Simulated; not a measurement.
# Energy of Cu along a strain of the cell

System: Cu (P6₃/mmc, 4 atoms in the cell).
Method: DFT r2SCAN, scalar-relativistic, plane waves, PAW, no spin polarisation.

The 5 runs differ only in the geometry, by a strain of the cell at fixed fractional positions. Against run 3, the strain is εzz = η. The structure derives from a Materials Project entry.

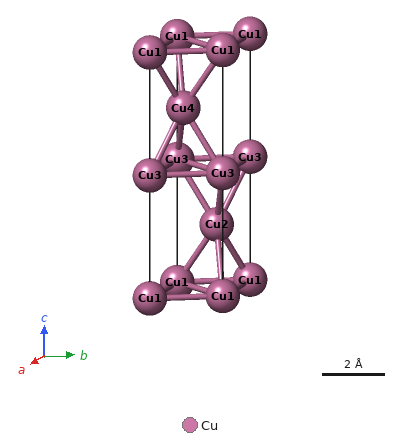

Figure 1. The structure of run 3 (ball-and-stick view of the cell of the calculation, seen slightly off an axis; atoms are numbered from 1 in the order of the input). An atom can appear more than once, as a periodic image.

### Input of run 3
```yaml
crystal:
  lattice:
    - [2.4028725322, 0.0, 0.0]
    - [-1.2014362661, 2.080948655, 0.0]
    - [0.0, 0.0, 8.2639398547]
  atoms:
    - { symbol: Cu, position: [0.0, 0.0, 0.0] }
    - { symbol: Cu, position: [0.3333333333, 0.6666666667, 0.25] }
    - { symbol: Cu, position: [0.0, 0.0, 0.5] }
    - { symbol: Cu, position: [0.6666666667, 0.3333333333, 0.75] }
basis:
  ecutwfc: 500
kpoints:
  mp_grid: { grid: [24, 24, 6] }
hamiltonian:
  xc: r2scan
scf:
  occupations: { method: gaussian, width: 0.15 }
output:
  forces: true
  stress: true
  eigenvalues: true
```

Command:
```bash
dft run input.yaml --threads 2 --pin off --max-ram 5120MiB --backend cpu --events-out ev --progress --plain --runs-dir out
```

Lattice vectors (Å) and fractional positions of run 3:
```
   2.402873    0.000000    0.000000
  -1.201436    2.080949    0.000000
   0.000000    0.000000    8.263940
Cu  0.000000  0.000000  0.000000
Cu  0.333333  0.666667  0.250000
Cu  0.000000  0.000000  0.500000
Cu  0.666667  0.333333  0.750000
```

Run 2 differs from it as follows:
```diff
-    - [0.0, 0.0, 8.2639398547]
+    - [0.0, 0.0, 8.0573413583]
```

### Results, with one run withheld

| run | strain parameter η (%) | free energy per atom, from the lowest run given (meV) | pressure (GPa) |
| --- | --- | --- | --- |
| 1 | −5.0000 | 89.71 | 36.73 |
| 2 | −2.5000 | ? | ? |
| 3 | 0.0000 | 12.56 | 22.19 |
| 4 | 2.5000 | 0.00 | 16.73 |
| 5 | 5.0000 | 0.45 | 12.24 |

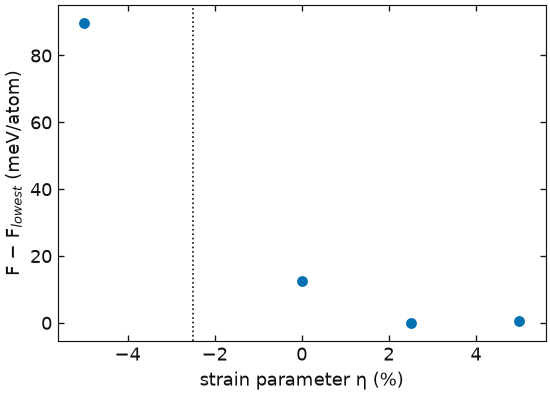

Figure 2. Free energy per atom of the runs given; the dotted line marks run 2.

Estimate the energy of run 2 from the others.

A quadratic polynomial in the coordinate, fitted to the 4 runs given, misses them by at most 0.95 meV per atom. With x = η − 0.6250, it reads F = 8.2188 − 7.2823 x + 1.2772 x² (meV per atom). At run 2 it gives 43.45 meV per atom, and the run itself gives 41.28. The fit has its minimum at η = 3.4759 %. The fit misses that run by 2.17 meV per atom.

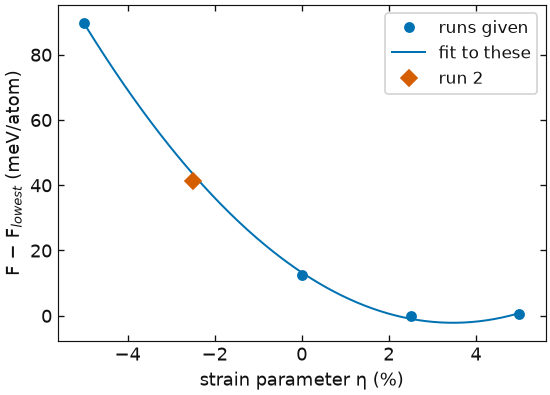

Figure 3. The fit and the withheld run.

### Output, shortened to warnings, some set-up lines, iterations and results (run 2)
```
Basis set: ecut = 500 eV, 1043 PW (Γ), exchange–correlation on 72×72×240 points (64 copies of the dense FFT grid, shifted against one another)
Symmetry: 24 space group operations
k-points: 244 of 3456
Initial density: superposition of atomic densities (neutral atoms: chi_scale 0, normalization atom), corrected by the library's trained network
[...]
SCF iter   1: F=—  HF=-26524.549890 eV  |F-HF|=—  |Δ(HF+E_count)|=         —  Δρ=3.95e-2  dr2=3.34e-1  dr2_τ=2.32e-3  ethr=1.77e-3  ⟨swp⟩=5.0  Hψ=35624  notcnv=0  defer=152
SCF iter   2: F=—  HF=-26524.513755 eV  |F-HF|=—  |Δ(HF+E_count)|=   3.61e-2  Δρ=7.09e-3  dr2=5.23e-3  dr2_τ=4.36e-3  ethr=4.39e-4  ⟨swp⟩=2.0  Hψ=19512  notcnv=0  defer=629
SCF iter   3: F=—  HF=-26524.499325 eV  |F-HF|=—  |Δ(HF+E_count)|=   1.44e-2  Δρ=1.01e-2  dr2=2.60e-2  dr2_τ=1.52e-4  ethr=6.88e-6  ⟨swp⟩=2.1  Hψ=21311  notcnv=0  defer=629
SCF iter   4: F=—  HF=-26524.493145 eV  |F-HF|=—  |Δ(HF+E_count)|=   6.18e-3  Δρ=2.62e-3  dr2=2.02e-3  dr2_τ=9.24e-5  ethr=6.88e-6  ⟨swp⟩=2.0  Hψ=16413  notcnv=0  defer=629
SCF iter   5: F=—  HF=-26524.493574 eV  |F-HF|=—  |Δ(HF+E_count)|=   4.29e-4  Δρ=2.85e-3  dr2=2.11e-3  dr2_τ=1.58e-5  ethr=2.66e-6  ⟨swp⟩=2.0  Hψ=16175  notcnv=0  defer=629
SCF iter   6: F=—  HF=-26524.493226 eV  |F-HF|=—  |Δ(HF+E_count)|=   3.48e-4  Δρ=6.20e-4  dr2=1.12e-4  dr2_τ=1.02e-6  ethr=2.66e-6  ⟨swp⟩=2.0  Hψ=15028  notcnv=0  defer=629
SCF iter   7: F=—  HF=-26524.493200 eV  |F-HF|=—  |Δ(HF+E_count)|=   2.57e-5  Δρ=1.06e-4  dr2=3.92e-6  dr2_τ=4.07e-8  ethr=1.48e-7  ⟨swp⟩=2.1  Hψ=14855  notcnv=0  defer=629
SCF iter   8: F=—  HF=-26524.493198 eV  |F-HF|=—  |Δ(HF+E_count)|=   1.60e-6  Δρ=1.65e-5  dr2=1.05e-7  dr2_τ=2.01e-9  ethr=5.16e-9  ⟨swp⟩=2.1  Hψ=15460  notcnv=0  defer=629
SCF iter   9: F=-26524.493198 eV  HF=-26524.493199 eV  |F-HF|=8.63e-9  |Δ(HF+E_count)|=   6.16e-8  Δρ=7.08e-6  dr2=1.47e-8  dr2_τ=2.23e-10  ethr=1.32e-10  ⟨swp⟩=8.3  Hψ=47564 …
SCF 1 converged in 9 iterations: F = -26524.493198 eV  dr2 = 1.47e-8
SCF converged after 9 iterations
Free energy (F): -26524.493198 eV
Harris-Foulkes:  -26524.493199 eV  (|F-HF|=8.63e-9)
Internal energy: -26524.481616 eV  (E = F + TS)
E sigma→0 (E₀):  -26524.487407 eV
Entropy (-TS):   -0.011583 eV (-2.896 meV/atom)
Fermi energy:    20.293762 eV
--- Per-component energies (eV) ---
  E_band       = -1301.016474
  E_kinetic    = 1207.840309
  E_local      = -15054.598154  (includes V_loc(G=0)·N_el)
  E_nonlocal   = 1578.138123
  E_hartree    = 6696.397959
  E_xc         = -340.833282
  E_vxc        = -507.357559  (∫ρ·V_xc dr)
  E_paw        = -6707.345962  (= ΣΔE_a)
  E_vpaw       = -1954.496051  (= ΣTr[D̂ρ^β])
  E_aug_tail   = 0.000618  (compensation charges beyond the density's cutoff)
  E_vtau       = 36.649141  (kinetic-family band-sum trace: ∫τ·v_τ [+ j·A + Jᵃ·Aᵃ] dr)
  E_ewald      = -13902.876796
  E_core_change = -1.204432  (= ΣΔE_core)
  E_smearing   = -0.011583  (= −TS)
  E_closure    = -0.000000  (closes the sum)
  Σ components = -26524.493198   (vs F -26524.493198, Δ=0.00e0)
--- Forces (eV/Å), atoms counted from 1 ---
  atom   1  Cu    -0.00000000    -0.00000000     0.00000000
  atom   2  Cu     0.00000000    -0.00000000     0.00000000
  atom   3  Cu    -0.00000000     0.00000000     0.00000000
  atom   4  Cu    -0.00000000     0.00000000     0.00000000
  max |Σ_I F_I| component: 1.05e-30 eV/Å
--- Stress (GPa, compression-positive) ---
       31.402317      -0.000000       0.000000
       -0.000000      31.402317       0.000000
        0.000000       0.000000      23.555219
  P = ⅓ Tr σ = 28.7866 GPa (287.866 kbar)
```

Run times: 5 timed runs behind this (r2SCAN single point; inputs of 4 atoms) took 22 to 31 s of wall time each (median 28 s), on 2 threads of Intel Xeon at 2.7 GHz. The hosts were shared, so the times are rough. The program was a development build.
